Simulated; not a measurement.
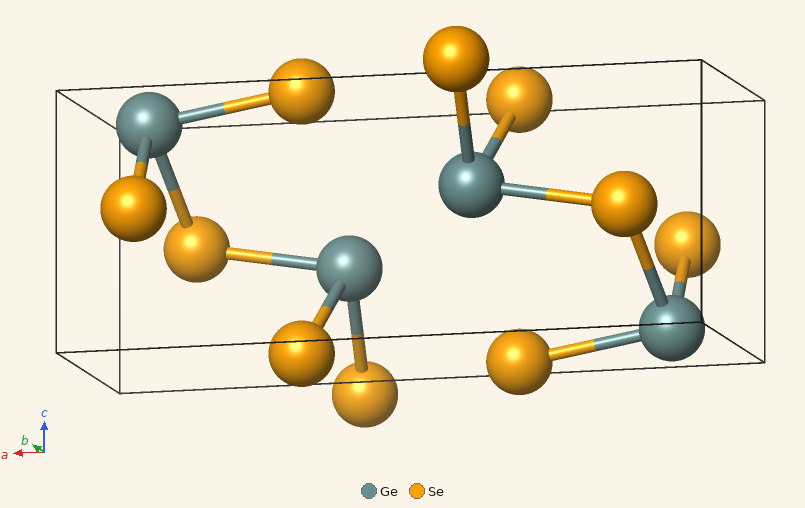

This ball-and-stick model is shown from a general direction. One conventional unit cell is outlined, and atoms on its boundary appear in each equivalent place. Some atoms of the next cells are drawn as well. Cell: a = 10.711 Å, b = 3.854 Å, c = 4.267 Å, α = 90.00°, β = 90.00°, γ = 90.00°.

Give a description of the structure.

The solid is GeSe. Space group: Pnma (No. 62). Lattice: primitive orthorhombic. Counting shared atoms by their share gives 4 Ge, 4 Se, or 8 atoms. Around each Ge lie three Se in a trigonal pyramidal arrangement at about 2.6 Å. The Se atoms are each bonded to three Ge in a trigonal pyramidal arrangement at about 2.6 Å. The contacts within bonding distance build GeSe layers parallel to (100).

Origin of the cell: a structure based on an entry of the Crystallography Open Database. Earlier steps of the study, as a rule a relaxation of our own, may have changed the cell and positions, so they can lie some per cent off the listed ones. It was run through an electronic-structure code as a DFT input.

A run of the PBEsol single point behind this (8 atoms in its input) took 96 s on one thread of Intel Xeon 6975P-C (Granite Rapids), with a peak memory of 1 GiB. The host was shared, so the time is rough. The program was a development build.
